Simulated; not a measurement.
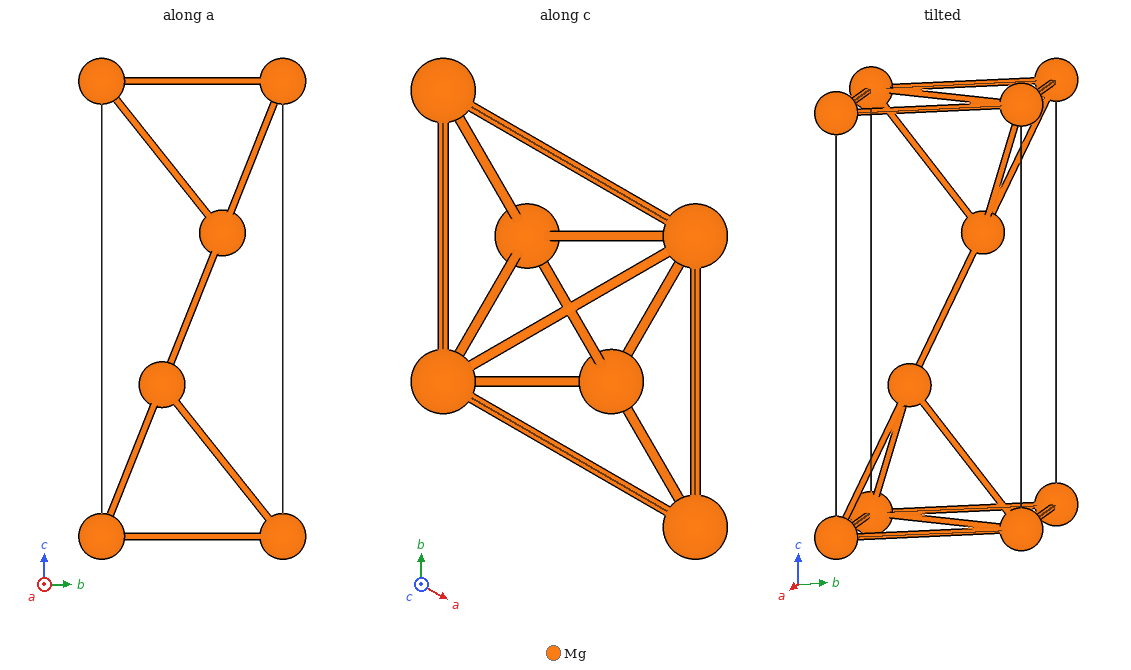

This ball-and-stick model is shown along the a axis, along the c axis and slightly off an axis. One conventional unit cell is framed, with atoms on its boundary repeated.

> Count the atoms in the cell.

3 (magnesium), counting shared atoms by their share.

> Which of the Bravais lattices applies?

Rhombohedral (trigonal R) lattice; the crystal system is trigonal.

> Give the space group.

R-3m (No. 166), with Mg on 3a.

The initial geometry was a structure listed in the Materials Project. The cell was then strained or its atoms displaced on purpose. It went into a calculation with the program.

The PBE single point behind this took 6.2 s on one thread (processor not recorded). The program was a development build.
